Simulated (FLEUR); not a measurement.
**A series of single points on TiAl₃**

System: TiAl₃ (I4/mmm, 4 atoms in the cell).
Method: Kohn-Sham DFT of a periodic cell, LDA, all-electron, no spin polarisation (FLEUR MaX-R8.1 (later development tree)).

The 5 runs differ only in the geometry, by an even scaling of the cell at fixed fractional positions. The structure derives from a Materials Project entry.

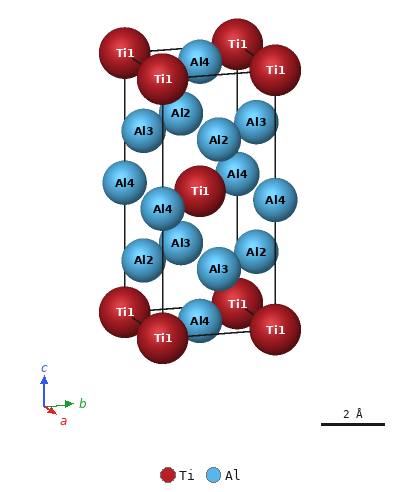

Figure 1. The structure of run 3 (spheres-only view of the cell 2 times as large as that of the calculation, set on its symmetry axes, seen slightly off an axis; atoms are numbered from 1 in the order of the input). An atom can appear more than once, as a periodic image.

### Input of run 3
```
<?xml version="1.0" encoding="UTF-8" standalone="no"?>
<fleurInput fleurInputVersion="0.39">
   <comment>
      TiAl3                                                                                               
   </comment>
   <calculationSetup>
      <cutoffs Kmax="4.56" Gmax="14.1" GmaxXC="14.1" numbands="0"/>
      <scfLoop itmax="60" minDistance="0.00001" maxIterBroyd="15" imix="Anderson" alpha="0.05" precondParam="0.0" spinf="2.0" sdNocoIR="T"/>
      <coreElectrons ctail="T" frcor="F" kcrel="0" coretail_lmax="0"/>
      <xcFunctional name="vwn" relativisticCorrections="F"/>
      <magnetism jspins="1"/>
      <soc l_soc="F" theta="0.0" phi="0.0" spav="F"/>
      <expertModes spex="0" secvar="F"/>
      <geometryOptimization l_f="F" forcealpha="1.0" forcemix="BFGS" epsdisp="0.00001" epsforce="0.00001"/>
      <ldaU l_linMix="F" mixParam="0.05" spinf="1.0"/>
   </calculationSetup>
   <cell>
      <bzIntegration valenceElectrons="45.0" mode="hist" fermiSmearingEnergy="0.00183747">
         <kPointListSelection listName="default-1"/>
         <!-- k-points included here -->
         <xi:include xmlns:xi="http://www.w3.org/2001/XInclude" href="kpts.xml"> </xi:include>
      </bzIntegration>
      <!-- symmetry operations included here -->
      <xi:include xmlns:xi="http://www.w3.org/2001/XInclude" href="sym.xml"> </xi:include>
      <bulkLattice scale="1.0000000000">
         <bravaisMatrix>
            <row-1>   -3.6114683926255675     3.6114683926255675     8.0892916521045848</row-1>
            <row-2>    3.6114683926255675    -3.6114683926255675     8.0892916521045848</row-2>
            <row-3>    3.6114683926255675     3.6114683926255675    -8.0892916521045848</row-3>
         </bravaisMatrix>
      </bulkLattice>
   </cell>
   <atomSpecies>
      <species name="Titanium (Ti)" element="Ti" atomicNumber="22">
         <mtSphere radius="2.44" gridPoints="829" logIncrement="0.015"/>
         <atomicCutoffs lmax="10" lnonsphr="10"/>
         <electronConfig flipSpins="F">
            <coreConfig>(1s1/2) (2s1/2) (2p1/2) (2p3/2)</coreConfig>
            <valenceConfig>(3s1/2) (3p1/2) (3p3/2) (4s1/2) (3d3/2) (3d5/2)</valenceConfig>
            <stateOccupation state="(3d3/2)" spinUp="0.400000" spinDown="0.400000"/>
            <stateOccupation state="(3d5/2)" spinUp="0.600000" spinDown="0.600000"/>
         </electronConfig>
         <energyParameters s="4" p="4" d="3" f="4"/>
         <lo type="SCLO" l="0" n="3" eDeriv="0"/>
         <lo type="SCLO" l="1" n="3" eDeriv="0"/>
         <lo type="SCLO" l="1" n="3" eDeriv="1"/>
         <lo type="SCLO" l="2" n="3" eDeriv="2"/>
         <lo type="SCLO" l="3" n="4" eDeriv="2"/>
      </species>
      <species name="Aluminum (Al)" element="Al" atomicNumber="13">
         <mtSphere radius="2.15" gridPoints="735" logIncrement="0.016"/>
         <atomicCutoffs lmax="9" lnonsphr="9"/>
         <electronConfig flipSpins="F">
            <coreConfig>(1s1/2)</coreConfig>
            <valenceConfig>(2s1/2) (2p1/2) (2p3/2) (3s1/2) (3p1/2) (3p3/2)</valenceConfig>
            <stateOccupation state="(3p1/2)" spinUp="0.166667" spinDown="0.166667"/>
            <stateOccupation state="(3p3/2)" spinUp="0.333333" spinDown="0.333333"/>
         </electronConfig>
         <energyParameters s="3" p="3" d="3" f="4"/>
         <lo type="SCLO" l="0" n="2" eDeriv="0"/>
         <lo type="SCLO" l="1" n="2" eDeriv="0"/>
         <lo type="SCLO" l="2" n="3" eDeriv="2"/>
         <lo type="SCLO" l="3" n="4" eDeriv="2"/>
      </species>
   </atomSpecies>
   <atomGroups>
      <atomGroup species="Titanium (Ti)">
         <relPos label="                   1">.0000000000 .0000000000 .0000000000</relPos>
         <force calculate="T" relaxXYZ="TTT"/>
      </atomGroup>
      <atomGroup species="Aluminum (Al)">
         <relPos label="                   2">1.000/4.000 -1.000/4.000 1.000/2.000</relPos>
         <relPos label="                   3">-1.000/4.000 1.000/4.000 1.000/2.000</relPos>
         <force calculate="T" relaxXYZ="TTT"/>
      </atomGroup>
      <atomGroup species="Aluminum (Al)">
         <relPos label="                   4">1.000/2.000 1.000/2.000 .0000000000</relPos>
         <force calculate="T" relaxXYZ="TTT"/>
      </atomGroup>
   </atomGroups>
   <output dos="F" band="F" slice="F">
      <checks vchk="F" cdinf="F"/>
      <bandDOS minEnergy="-.5*Htr" maxEnergy="0.5*Htr" sigma="0.015" storeEVData="T"/>
      <vacuumDOS vacdos="F" integ="F" star="F" nstars="0" locx1="0.0" locy1="0.0" locx2="0.0" locy2="0.0" nstm="0" tworkf="0.0"/>
      <unfoldingBand unfoldBand="F" supercellX="1" supercellY="1" supercellZ="1"/>
      <plotting iplot="0" polar="F">
         <plot TwoD="T" vec1="  1.0  0.0  0.0" vec2="  0.0  1.0  0.0" vec3="  0.0  0.0  1.0" zero="  0.0  0.0  0.0" file="plot"/>
      </plotting>
      <chargeDensitySlicing numkpt="0" minEigenval="0.0" maxEigenval="0.0" nnne="0" pallst="F"/>
      <specialOutput eonly="F"/>
      <moessbauerParams electricFieldGradient="T" isomerShift="T" coreHyperfine="T" valenceHyperfine="T"/>
      <magneticCircularDichroism mcd="F" energyLo="-10.0" energyUp="0.0"/>
   </output>
  <!-- We include the file relax.xml here to enable relaxations (see documentation) -->
  <xi:include xmlns:xi="http://www.w3.org/2001/XInclude" href="relax.xml"> <xi:fallback/> </xi:include>
</fleurInput>
```

Command:
```bash
inpgen -f crystal.txt -profile fastHighL; fleur_MPI
```

Run 4 has the same physical settings and fractional positions; its lattice vectors (Å) are:
```
  -1.936256    1.936256    4.337000
   1.936256   -1.936256    4.337000
   1.936256    1.936256   -4.337000
```

### Results, with one run withheld

```csv
run,volume per atom (Å³),"free energy per atom, from the lowest run given (meV)"
1,14.696,4.32
2,15.009,0.00
3,15.634,5.58
4,16.260,?
5,16.572,42.87
```

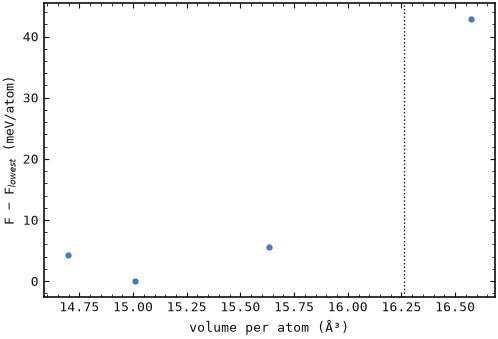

Figure 2. Free energy per atom of the runs given; the dotted line marks run 4.

Fit the runs given and predict run 4.

A quadratic polynomial in V^(−2/3) (the Birch–Murnaghan form), fitted to the 4 runs given, misses them by at most 0.01 meV per atom. With x = V^(−2/3) − 0.16120 Å⁻², it reads F = 2.1459 − 2135.3 x + 4.6251e+05 x² (meV per atom). At run 4 it gives 27.12 meV per atom, and the run itself gives 27.10. The fit has its minimum at 15.125 Å³ per atom, where V d²F/dV² gives 116 GPa. Cell shape and fractional positions are held, so this is the stiffness under even scaling; the relaxed bulk modulus wasn't computed.

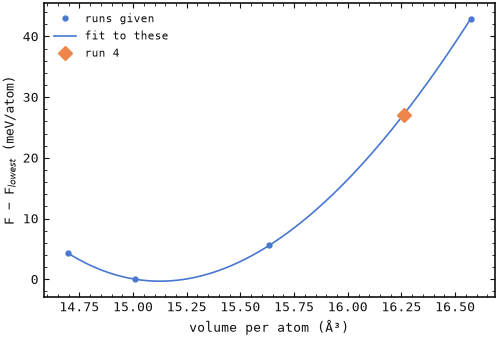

Figure 3. The fit and the withheld run.

### Output (run 4)
```
Welcome to FLEUR        (www.flapw.de)
      MaX-Release 8.1          (www.max-centre.eu)

 ========== k-point set info ==========
 Selected k-point list: default-1
 k-point list type: mesh
 10 x 10 x 10
 Number of k points: 102

 ------------Calculation Setup---------------------------
 Number of MPI-tasks      :            1
 Number of PE/node        :            1
 Number of OMP-threads    :            1
 Most efficient MPI parallelization for:
           1           2           3           6          17          34          51         102
 Additional eigenvalue parallelization possible
 Number of basis functions:          868
 Approximate size of matrices (H+S) per k-point:         0.011 GB
 --------------------------------------------------------

 Iteration:     1   Distance:       4.81701961 me/bohr^3

 Iteration:     2   Distance:       4.52151625 me/bohr^3

 Iteration:     3   Distance:       2.73877246 me/bohr^3

 Iteration:     4   Distance:       1.24504345 me/bohr^3

 Iteration:     5   Distance:       1.30556795 me/bohr^3

 Iteration:     6   Distance:       0.17074659 me/bohr^3

 Iteration:     7   Distance:       0.33587668 me/bohr^3

 Iteration:     8   Distance:       0.15874700 me/bohr^3

 Iteration:     9   Distance:       0.00943107 me/bohr^3

 Iteration:    10   Distance:       0.00835231 me/bohr^3

 Iteration:    11   Distance:       0.00621780 me/bohr^3

 Iteration:    12   Distance:       0.00266181 me/bohr^3

 Iteration:    13   Distance:       0.00047457 me/bohr^3

 Iteration:    14   Distance:       0.00016732 me/bohr^3

 Iteration:    15   Distance:       0.00004354 me/bohr^3

 Iteration:    16   Distance:       0.00003164 me/bohr^3

 Iteration:    17   Distance:       0.00001454 me/bohr^3

 Iteration:    18   Distance:       0.00000347 me/bohr^3

 ********************************************************************
 Run finished successfully
 Stop message:
   all done
 ********************************************************************
```

Time and hardware: 5 timed runs behind this (LDA equation of state; inputs of 4 atoms) took 8.7 to 10 min of wall time each (median 9.8 min), on one thread of Arm Neoverse V1. The hosts were shared, so the times are rough.
